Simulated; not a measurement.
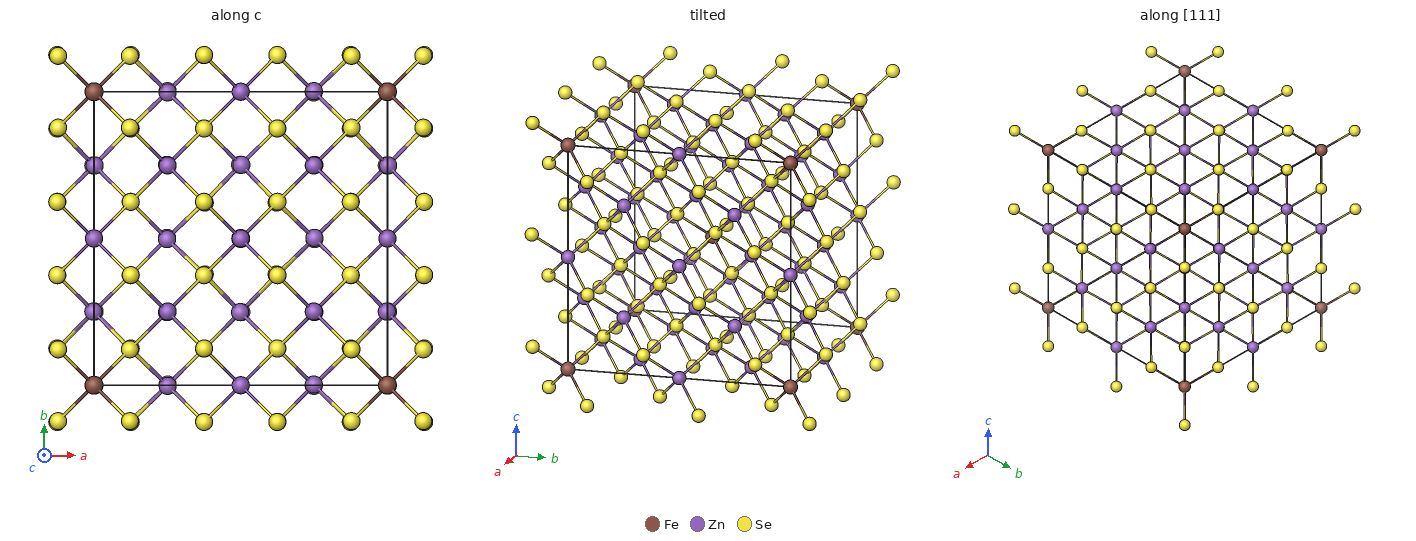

A ball-and-stick picture of a crystal structure, seen along the c axis, slightly off an axis and along [111]. The parallelepiped is the drawn cell (a repeat of the simulation cell). Some atoms of the next cells are drawn as well.

What can be read from this drawing?

It has the composition Zn15FeSe16. Within 0.01 Å the space group is I-43m (No. 217), body-centred cubic. The cell has 64 atoms, namely 30 Zn, 2 Fe, 32 Se. Fe is linked to four Se in a tetrahedral arrangement. Each Zn is bonded to four Se in a tetrahedral arrangement. The bonds build a three-dimensional framework.

The structure comes from a structure listed in the Materials Project, repeated into a supercell with a point defect put in. The atoms were relaxed in a fixed cell with DFT PBE, scalar-relativistic, plane waves, PAW.

Cost: the PBE relaxation behind this (32 atoms in its input) took 3.9 min of wall time on 4 threads of Arm Neoverse V2, with a peak memory of 4.3 GiB. The host was shared, so the time is rough. The program was a development build.
